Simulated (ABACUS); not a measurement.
KI: band-structure run

KI (Fm-3m, 2 atoms in the cell), computed with Kohn-Sham DFT of a periodic cell, rPW86PBE, SPMS ONCV 1.0 PBE, no spin polarisation (ABACUS 3.10.1).

The structure derives from an entry of the Crystallography Open Database. It belongs to a series of runs on one base structure; here: bands on the converged density.

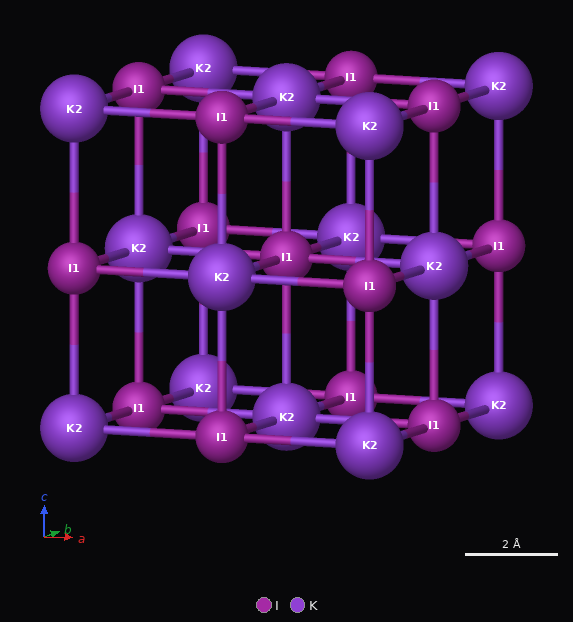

Fig. 1: The structure (ball-and-stick view of the cell 4 times as large as that of the calculation, set on its symmetry axes, seen slightly off an axis; atoms are numbered from 1 in the order of the input). Near neighbours in the crystal (not all of them lie inside the picture): I has 6 K at 3.53 Å; K has 6 I at 3.53 Å.

Results in brief:

| quantity | value |
| --- | --- |
| outcome | converged |
| space group (tolerance 0.01 Å) | Fm-3m (225) |
| electrons treated | 16 |
| Fermi energy of the self-consistent step | 3.764 eV |
| gap on the band path | 3.82 eV |
| hardware | 4 threads of Intel Xeon @ 2.50GHz (Skylake/Cascade Lake), 16 GiB of memory available, shared host |
| wall time | 38 s (CPU time 2.6 min) |
| peak memory | 0.64 GiB |

Input file:
```
INPUT_PARAMETERS
suffix              KI
calculation         nscf
basis_type          pw
pseudo_dir          ./
symmetry            -1
dft_functional      GGA_X_RPW86+GGA_C_PBE
ecutwfc             74.0
pseudo_rcut         10
nspin               1
nbands              18
ks_solver           dav
smearing_method     fd
smearing_sigma      0.00367493
scf_thr             1e-08
scf_nmax            100
mixing_type         broyden
mixing_beta         0.7
init_chg            file
pw_diag_thr         1e-07
out_band            1
kpar                4
```

File STRU:
```
ATOMIC_SPECIES
I 126.9045 53_I_7_2.3_2.5_pbe_n_v1.0.upf
K 39.0983 19_K_9_2.2_2.7_pbe_n_v1.0.upf

LATTICE_CONSTANT
1.8897261246

LATTICE_VECTORS
0.0000000000 3.5327750000 3.5327750000
3.5327750000 0.0000000000 3.5327750000
3.5327750000 3.5327750000 0.0000000000

ATOMIC_POSITIONS
Direct

I
0.0
1
0.5000000000 0.5000000000 0.5000000000 1 1 1

K
0.0
1
0.0000000000 0.0000000000 0.0000000000 1 1 1
```

File KPT:
```
K_POINTS
12
Line
0.00000000 0.00000000 0.00000000 10 // G
0.50000000 0.00000000 0.50000000 10 // X
0.50000000 0.25000000 0.75000000 10 // W
0.37500000 0.37500000 0.75000000 10 // K
0.00000000 0.00000000 0.00000000 10 // G
0.50000000 0.50000000 0.50000000 10 // L
0.62500000 0.25000000 0.62500000 10 // U
0.50000000 0.25000000 0.75000000 10 // W
0.50000000 0.50000000 0.50000000 10 // L
0.37500000 0.37500000 0.75000000 1 // K
0.62500000 0.25000000 0.62500000 10 // U
0.50000000 0.00000000 0.50000000 1 // X
```

Launched with:
```bash
OMP_NUM_THREADS=1 mpirun -np 4 abacus > log
```

Output:
```
ABACUS v3.10.1

               Atomic-orbital Based Ab-initio Computation at UStc

 ------------------------------------------------------------------------------------

 READING GENERAL INFORMATION
                           global_out_dir = OUT.KI/
                           global_in_card = INPUT
                               pseudo_dir = ./
                              orbital_dir =
                                    DSIZE = 4
                                    GSIZE = 1

 READING UNITCELL INFORMATION
                                    ntype = 2
                  lattice constant (Bohr) = 1.88973
              lattice constant (Angstrom) = 1

 READING ATOM TYPE 1
                               atom label = I
                      L=0, number of zeta = 1
                      L=1, number of zeta = 1
                      L=2, number of zeta = 1
             number of atom for this type = 1

 READING ATOM TYPE 2
                               atom label = K
                      L=0, number of zeta = 1
                      L=1, number of zeta = 1
                      L=2, number of zeta = 1
             number of atom for this type = 1

                        TOTAL ATOM NUMBER = 2
DIRECT COORDINATES
    atom                   x                   y                   z     mag                  vx                  vy                  vz
taud_I1            0.5000000000        0.5000000000        0.5000000000  0.0000        0.0000000000        0.0000000000        0.0000000000
taud_K1            0.0000000000        0.0000000000        0.0000000000  0.0000        0.0000000000        0.0000000000        0.0000000000

                          Volume (Bohr^3) = 595.079
                             Volume (A^3) = 88.1815

 Lattice vectors: (Cartesian coordinate: in unit of a_0)
                   +0            +3.53277            +3.53277
             +3.53277                  +0            +3.53277
             +3.53277            +3.53277                  +0
 Reciprocal vectors: (Cartesian coordinate: in unit of 2 pi/a_0)
            -0.141532           +0.141532           +0.141532
            +0.141532           -0.141532           +0.141532
            +0.141532           +0.141532           -0.141532
 The esolver type has been set to : ksdft_pw

                PAO radial cut off (Bohr) = 10

 Read in pseudopotential file is 53_I_7_2.3_2.5_pbe_n_v1.0.upf
                     pseudopotential type = NC
          exchange-correlation functional = PBE
                 nonlocal core correction = 1
                        valence electrons = 7
                                     lmax = 2
                           number of zeta = 2
                     number of projectors = 6
                           L of projector = 0
                           L of projector = 0
                           L of projector = 1
                           L of projector = 1
                           L of projector = 2
                           L of projector = 2
 XC functional updated to : GGA_X_RPW86+GGA_C_PBE
          exchange-correlation functional = GGA_X_RPW86+GGA_C_PBE
                PAO radial cut off (Bohr) = 10

 Read in pseudopotential file is 19_K_9_2.2_2.7_pbe_n_v1.0.upf
                     pseudopotential type = NC
          exchange-correlation functional = PBE
                 nonlocal core correction = 1
                        valence electrons = 9
                                     lmax = 2
                           number of zeta = 3
                     number of projectors = 6
                           L of projector = 0
                           L of projector = 0
                           L of projector = 1
                           L of projector = 1
                           L of projector = 2
                           L of projector = 2
 XC functional updated to : GGA_X_RPW86+GGA_C_PBE
          exchange-correlation functional = GGA_X_RPW86+GGA_C_PBE
     initial pseudo atomic orbital number = 9

 SETUP THE ELECTRONS NUMBER
             electron number of element I = 7
       total electron number of element I = 7
             electron number of element K = 9
       total electron number of element K = 9
            AUTOSET number of electrons:  = 16
                           occupied bands = 8
                                   NBANDS = 18
                                   NLOCAL = 18

%%%%%%%%%%%%%%%%%%%%%%%%%%%%%%%%%%%%%%%%%%%%%%%%%%%%%%%%%%%%%%%%%%%%%%%%%%%%%%%%%%%%%%%%%%%%%%%%%%%%%%%%%%
 Warning: the number of valence electrons in pseudopotential > 1 for K: [Ar] 4s1
 Pseudopotentials with additional electrons can yield (more) accurate outcomes, but may be less efficient.
 If you're confident that your chosen pseudopotential is appropriate, you can safely ignore this warning.
%%%%%%%%%%%%%%%%%%%%%%%%%%%%%%%%%%%%%%%%%%%%%%%%%%%%%%%%%%%%%%%%%%%%%%%%%%%%%%%%%%%%%%%%%%%%%%%%%%%%%%%%%%

 SETUP THE PLANE WAVE BASIS
 energy cutoff for charge/potential (unit:Ry) = 296
            fft grid for charge/potential = [ 54, 54, 54 ]
                        fft grid division = [ 1, 1, 1 ]
        big fft grid for charge/potential = [ 54, 54, 54 ]
                                     nbxx = 157464
                                     nrxx = 157464

 SETUP PLANE WAVES FOR CHARGE/POTENTIAL
                    number of plane waves = 51253
                         number of sticks = 1813

 PARALLEL PW FOR CHARGE/POTENTIAL
     PROC   COLUMNS(POT)             PW
        1           1813          51253
 --------------- sum -------------------
        1           1813          51253
                            number of |g| = 449
                                  max |g| = 26.7618
                                  min |g| = 0

----------- Double Check Mixing Parameters Begin ------------
mixing_type: broyden
mixing_beta: 0.7
mixing_gg0: 1
mixing_gg0_min: 0.1
mixing_ndim: 8
----------- Double Check Mixing Parameters End ------------

 SETUP K-POINTS
                                    nspin = 1
                                   nkstot = 102
K-POINTS DIRECT COORDINATES
 KPOINTS    DIRECT_X    DIRECT_Y    DIRECT_Z  WEIGHT
       1  0.00000000  0.00000000  0.00000000  1.0000
       2  0.05000000  0.00000000  0.05000000  1.0000
       3  0.10000000  0.00000000  0.10000000  1.0000
       4  0.15000000  0.00000000  0.15000000  1.0000
       5  0.20000000  0.00000000  0.20000000  1.0000
       6  0.25000000  0.00000000  0.25000000  1.0000
       7  0.30000000  0.00000000  0.30000000  1.0000
       8  0.35000000  0.00000000  0.35000000  1.0000
       9  0.40000000  0.00000000  0.40000000  1.0000
      10  0.45000000  0.00000000  0.45000000  1.0000
      11  0.50000000  0.00000000  0.50000000  1.0000
      12  0.50000000  0.02500000  0.52500000  1.0000
      13  0.50000000  0.05000000  0.55000000  1.0000
      14  0.50000000  0.07500000  0.57500000  1.0000
      15  0.50000000  0.10000000  0.60000000  1.0000
      16  0.50000000  0.12500000  0.62500000  1.0000
      17  0.50000000  0.15000000  0.65000000  1.0000
      18  0.50000000  0.17500000  0.67500000  1.0000
      19  0.50000000  0.20000000  0.70000000  1.0000
      20  0.50000000  0.22500000  0.72500000  1.0000
      21  0.50000000  0.25000000  0.75000000  1.0000
      22  0.48750000  0.26250000  0.75000000  1.0000
      23  0.47500000  0.27500000  0.75000000  1.0000
      24  0.46250000  0.28750000  0.75000000  1.0000
      25  0.45000000  0.30000000  0.75000000  1.0000
      26  0.43750000  0.31250000  0.75000000  1.0000
      27  0.42500000  0.32500000  0.75000000  1.0000
      28  0.41250000  0.33750000  0.75000000  1.0000
      29  0.40000000  0.35000000  0.75000000  1.0000
      30  0.38750000  0.36250000  0.75000000  1.0000
[... 72 further k points ...]

           k-point number in this process = 26
       minimum distributed K point number = 25

[... K-POINTS CARTESIAN COORDINATES: 26 rows ...]

[... K-POINTS DIRECT COORDINATES: 26 rows ...]

 SETUP PLANE WAVES FOR WAVE FUNCTIONS
     energy cutoff for wavefunc (unit:Ry) = 74
              fft grid for wave functions = [ 54, 54, 54 ]
                    number of plane waves = 7727
                         number of sticks = 511

 PARALLEL PW FOR WAVE FUNCTIONS
     PROC   COLUMNS(POT)             PW
        1            511           7727
 --------------- sum -------------------
        1            511           7727

 SETUP NONLOCAL PSEUDOPOTENTIALS IN PLANE WAVE BASIS
 I non-local projectors:
 projector 1 L=0
 projector 2 L=0
 projector 3 L=1
 projector 4 L=1
 projector 5 L=2
 projector 6 L=2
 K non-local projectors:
 projector 1 L=0
 projector 2 L=0
 projector 3 L=1
 projector 4 L=1
 projector 5 L=2
 projector 6 L=2
      TOTAL NUMBER OF NONLOCAL PROJECTORS = 36

 Init Non-Local PseudoPotential table :
 Init Non-Local-Pseudopotential done.

                                     npwx = 6434

 Make real space PAO into reciprocal space.
       max mesh points in Pseudopotential = 1001
     dq(describe PAO in reciprocal space) = 0.01
                                    max q = 1037

 number of pseudo atomic orbitals for I is 2
WARNING: norm of atomic wavefunction # 2 of atomic type I is 0.999992, renormalized

 number of pseudo atomic orbitals for K is 3
WARNING: norm of atomic wavefunction # 3 of atomic type K is 0.990335, renormalized

 -------------------------------------------
 NONSELF-CONSISTENT
 -------------------------------------------
                                 init_chg = file
 try to read charge from file
 Read in the charge density: OUT.KI//KI-CHARGE-DENSITY.restart

 PW ALGORITHM --------------- ION=   1  ELEC=   1--------------------------------

 k(1/102) Iter steps (avg)=16 threshold=1e-07
 k(2/102) Iter steps (avg)=22 threshold=1e-07
 k(3/102) Iter steps (avg)=18 threshold=1e-07

 k(4/102) Iter steps (avg)=17 threshold=1e-07
 k(5/102) Iter steps (avg)=17 threshold=1e-07
 k(6/102) Iter steps (avg)=18 threshold=1e-07

 k(7/102) Iter steps (avg)=19 threshold=1e-07
 k(8/102) Iter steps (avg)=21 threshold=1e-07
 k(9/102) Iter steps (avg)=27 threshold=1e-07
 k(10/102) Iter steps (avg)=32 threshold=1e-07

 k(11/102) Iter steps (avg)=18 threshold=1e-07
 k(12/102) Iter steps (avg)=33 threshold=1e-07
 k(13/102) Iter steps (avg)=32 threshold=1e-07
 k(14/102) Iter steps (avg)=27 threshold=1e-07
 k(15/102) Iter steps (avg)=28 threshold=1e-07
 k(16/102) Iter steps (avg)=32 threshold=1e-07
 k(17/102) Iter steps (avg)=29 threshold=1e-07
 k(18/102) Iter steps (avg)=28 threshold=1e-07
 k(19/102) Iter steps (avg)=31 threshold=1e-07
 k(20/102) Iter steps (avg)=29 threshold=1e-07
 k(21/102) Iter steps (avg)=29 threshold=1e-07
 k(22/102) Iter steps (avg)=27 threshold=1e-07
 k(23/102) Iter steps (avg)=26 threshold=1e-07
 k(24/102) Iter steps (avg)=24 threshold=1e-07
 k(25/102) Iter steps (avg)=23 threshold=1e-07
 k(26/102) Iter steps (avg)=25 threshold=1e-07
[... levels at 26 k points of this process ...]

 Density error is 0.00000000000
                          Error Threshold = 1.00000000000e-07
----------------------------------------------------------
     Energy           Rydberg                 eV
----------------------------------------------------------
 E_KohnSham     -86.0537995605       -1170.8220085733
 E_KS(sigma->0) -86.0537995605       -1170.8220085733
 E_Harris       -86.0537995605       -1170.8220085733
 E_band         -9.6935536776        -131.8875638841
 E_one_elec     -29.2626043269       -398.1381571658
 E_Hartree      18.9302412558        257.5591455934
 E_xc           -20.7977608928       -282.9680537834
 E_Ewald        -54.9236755966       -747.2749432176
 E_entropy(-TS) -0.0000000000        -0.0000000000
 E_descf        0.0000000000         0.0000000000
 E_exx          0.0000000000         0.0000000000
 E_Fermi        0.2766368013         3.7638367740
----------------------------------------------------------

 charge density convergence is achieved
 final etot is -1170.8220086 eV
 EFERMI = 3.7638367740 eV

 STATE ENERGY(eV) AND OCCUPATIONS    NSPIN == 1
 1/26 kpoint (Cartesian) = 0.0000 0.0000 0.0000 (6375 pws)
       1       -27.2005      0.0196078
       2       -10.6468      0.0196078
       3       -10.6468      0.0196078
       4       -10.6468      0.0196078
       5       -9.20649      0.0196078
       6        1.35264      0.0196078
       7        1.35264      0.0196078
       8        1.35264      0.0196078
       9        5.17268    1.13603e-14
      10        7.77058    3.09225e-37
      11        7.77058    3.09225e-37
      12        7.77058    3.09225e-37
      13        8.51713    1.01350e-43
      14        8.51713    1.01350e-43
      15        11.1116    2.95449e-66
      16        14.0186        0.00000
      17        14.0186        0.00000
      18        14.0186        0.00000

 2/26 kpoint (Cartesian) = 0.0000 0.014153 0.0000 (6371 pws)
       1       -27.2004      0.0196078
       2       -10.6518      0.0196078
       3       -10.6473      0.0196078
       4       -10.6473      0.0196078
       5       -9.19684      0.0196078
       6        1.28921      0.0196078
       7        1.34108      0.0196078
       8        1.34108      0.0196078
       9        5.26308    1.86262e-15
      10        7.70152    1.23070e-36
      11        7.83196    9.06116e-38
      12        7.83196    9.06115e-38
      13        8.53439    7.17605e-44
      14        8.57579    3.13582e-44
      15        11.2294    2.80232e-67
      16        13.7031    9.14202e-89
      17        13.7031    9.14172e-89
      18        13.7175    6.85420e-89

 3/26 kpoint (Cartesian) = 0.0000 0.028306 0.0000 (6359 pws)
       1       -27.2002      0.0196078
       2       -10.6647      0.0196078
       3       -10.6486      0.0196078
       4       -10.6486      0.0196078
       5       -9.17077      0.0196078
       6        1.12580      0.0196078
       7        1.30844      0.0196078
       8        1.30844      0.0196078
       9        5.50395    1.50659e-17
      10        7.52161    4.49627e-35
      11        8.01300    2.42483e-39
      12        8.01300    2.42483e-39
      13        8.58538    2.58857e-44
      14        8.74492    1.06486e-45
      15        11.5525    4.37509e-70
      16        13.0746    2.62939e-83
      17        13.2797    4.35581e-85
      18        13.2797    4.35580e-85

 4/26 kpoint (Cartesian) = 0.0000 0.042460 0.0000 (6390 pws)
       1       -27.1999      0.0196078
       2       -10.6812      0.0196078
       3       -10.6507      0.0196078
       4       -10.6507      0.0196078
       5       -9.13569      0.0196078
       6       0.918734      0.0196078
       7        1.26009      0.0196078
       8        1.26009      0.0196078
       9        5.83057    2.19297e-20
      10        7.28455    5.15132e-33
      11        8.30501    7.05152e-42
      12        8.30501    7.05151e-42
      13        8.66758    5.00094e-45
      14        8.99634    6.97452e-48
      15        12.0165    4.08047e-74
      16        12.3800    2.84134e-77
      17        12.8700    1.57480e-81
      18        12.8700    1.57480e-81

 5/26 kpoint (Cartesian) = 0.0000 0.056613 0.0000 (6390 pws)
       1       -27.1995      0.0196078
       2       -10.6963      0.0196078
       3       -10.6532      0.0196078
       4       -10.6532      0.0196078
       5       -9.10060      0.0196078
       6       0.718129      0.0196078
       7        1.20310      0.0196078
       8        1.20310      0.0196078
       9        6.18298    1.90566e-23
      10        7.03458    7.63967e-31
      11        8.69476    2.90397e-45
      12        8.69476    2.90397e-45
      13        8.77653    5.65898e-46
      14        9.25849    3.68541e-50
      15        11.7840    4.26831e-72
      16        12.4940    2.90594e-78
      17        12.4940    2.90591e-78
      18        12.5511    9.27183e-79

 6/26 kpoint (Cartesian) = 0.0000 0.070766 0.0000 (6374 pws)
       1       -27.1991      0.0196078
       2       -10.7063      0.0196078
       3       -10.6561      0.0196078
       4       -10.6561      0.0196078
       5       -9.07309      0.0196078
       6       0.555021      0.0196078
       7        1.14450      0.0196078
       8        1.14450      0.0196078
       9        6.51740    2.37276e-26
      10        6.79918    8.46749e-29
      11        8.90532    4.30557e-47
      12        9.16445    2.41696e-49
      13        9.16445    2.41696e-49
      14        9.40537    1.95298e-51
      15        11.4007    9.11721e-69
      16        12.1678    1.98029e-75
      17        12.1678    1.98025e-75
      18        13.0729    2.72414e-83

[... levels at 20 further k points ...]

 --------------------------------------------
 !FINAL_ETOT_IS -1170.822008573304 eV
 --------------------------------------------

 Output bands in file: OUT.KI/BANDS_1.dat
```

Standard output:
```
ABACUS v3.10.1

               Atomic-orbital Based Ab-initio Computation at UStc

 dft_functional readin is: GGA_X_RPW86+GGA_C_PBE
 dft_functional in pseudopot file is: PBE
 Please make sure this is what you need
 dft_functional readin is: GGA_X_RPW86+GGA_C_PBE
 dft_functional in pseudopot file is: PBE
 Please make sure this is what you need

%%%%%%%%%%%%%%%%%%%%%%%%%%%%%%%%%%%%%%%%%%%%%%%%%%%%%%%%%%%%%%%%%%%%%%%%%%%%%%%%%%%%%%%%%%%%%%%%%%%%%%%%%
 Warning: the number of valence electrons in pseudopotential > 1 for K: [Ar] 4s1
 Pseudopotentials with additional electrons can yield (more) accurate outcomes, but may be less efficient.
 If you're confident that your chosen pseudopotential is appropriate, you can safely ignore this warning.
%%%%%%%%%%%%%%%%%%%%%%%%%%%%%%%%%%%%%%%%%%%%%%%%%%%%%%%%%%%%%%%%%%%%%%%%%%%%%%%%%%%%%%%%%%%%%%%%%%%%%%%%%

 UNIFORM GRID DIM        : 54 * 54 * 54
 UNIFORM GRID DIM(BIG)   : 54 * 54 * 54
func,idGGA_X_RPW86 144
func,idGGA_C_PBE 130
 ---------------------------------------------------------
 ---------------------------------------------------------
 SPIN    KPOINTS         PROCESSORS  THREADS
 1       102             4           4
 ---------------------------------------------------------
 Use plane wave basis
 ---------------------------------------------------------
 ELEMENT NATOM       XC
 I       1
 K       1
 ---------------------------------------------------------
 Initial plane wave basis and FFT box
 ---------------------------------------------------------
 -------------------------------------------
 NONSELF-CONSISTENT :
 -------------------------------------------
 START CHARGE      : file
 ITER       ETOT/eV          EDIFF/eV         DRHO     TIME/s
 DA1     -1.17082201e+03   0.00000000e+00   0.0000e+00  37.15
```
